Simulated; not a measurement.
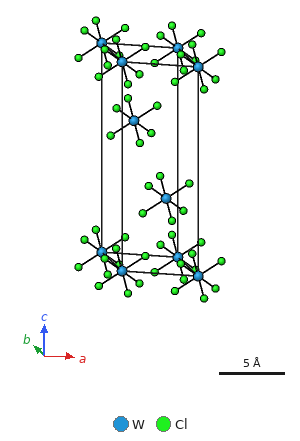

Lattice vibrations of solid WCl6, at the zone centre. Style: ball-and-stick. Shown: the conventional cell (3 times the calculation's cell), slightly off an axis. Lengths and directions refer to the drawn axes.

Level of theory: DFT PBE+D3(BJ), scalar-relativistic, plane waves, PAW. Set-up: plane-wave cutoff 420 eV; k-point mesh 6 × 6 × 6; occupations gaussian; smearing width 0.05 eV; no spin polarisation.

Frequencies are those without the non-analytic (LO–TO) term.

**List the optical modes.**

The calculation's cell holds 7 atoms, so there are 18 optical modes, in 12 levels. The optical modes span 3E_g + 3A_g + 3E_u + 3A_u. No level is unstable.

```json
{"level": "1", "symmetry": "E_g", "frequency (cm⁻¹)": "66", "activity": "Raman-active"}
{"level": "2", "symmetry": "A_g", "frequency (cm⁻¹)": "68", "activity": "Raman-active"}
{"level": "3", "symmetry": "E_u", "frequency (cm⁻¹)": "101", "activity": "infrared-active"}
{"level": "4", "symmetry": "A_u", "frequency (cm⁻¹)": "114", "activity": "infrared-active"}
{"level": "5", "symmetry": "E_u", "frequency (cm⁻¹)": "158", "activity": "infrared-active"}
{"level": "6", "symmetry": "A_u", "frequency (cm⁻¹)": "163", "activity": "infrared-active"}
{"level": "7", "symmetry": "E_g", "frequency (cm⁻¹)": "200", "activity": "Raman-active"}
{"level": "8", "symmetry": "A_g", "frequency (cm⁻¹)": "206", "activity": "Raman-active"}
{"level": "9", "symmetry": "E_g", "frequency (cm⁻¹)": "318", "activity": "Raman-active"}
{"level": "10", "symmetry": "E_u", "frequency (cm⁻¹)": "330", "activity": "infrared-active"}
{"level": "11", "symmetry": "A_u", "frequency (cm⁻¹)": "337", "activity": "infrared-active"}
{"level": "12", "symmetry": "A_g", "frequency (cm⁻¹)": "397", "activity": "Raman-active"}
```

The modes drawn as arrows (one member of each degenerate set), 6 of the levels:

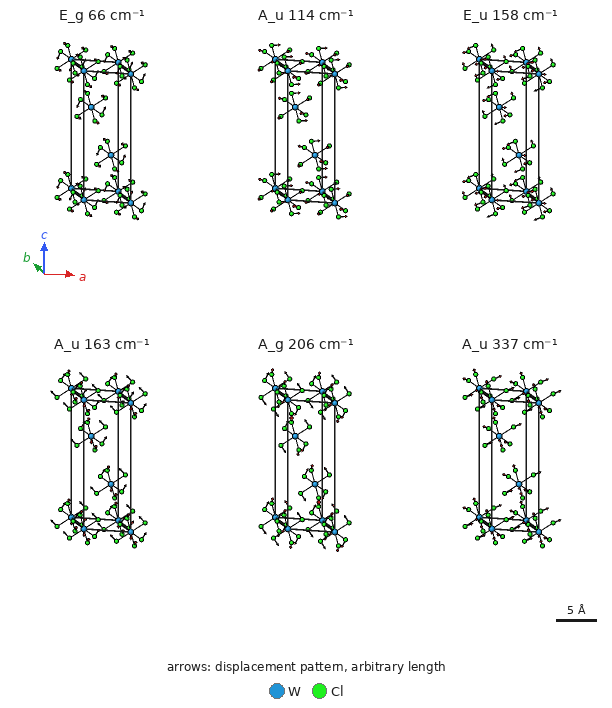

Run time: the PBE+D3(BJ) phonon run behind this took 93 s of wall time on 2 threads of Intel Xeon 6975P-C (Granite Rapids), with a peak memory of 0.9 GiB. Command: `dft run input.yaml --threads 2 --pin off --max-ram 5120MiB --backend cpu --events-out ev --progress --plain --runs-dir out`. The host was shared, so the time is rough. The program was a development build.
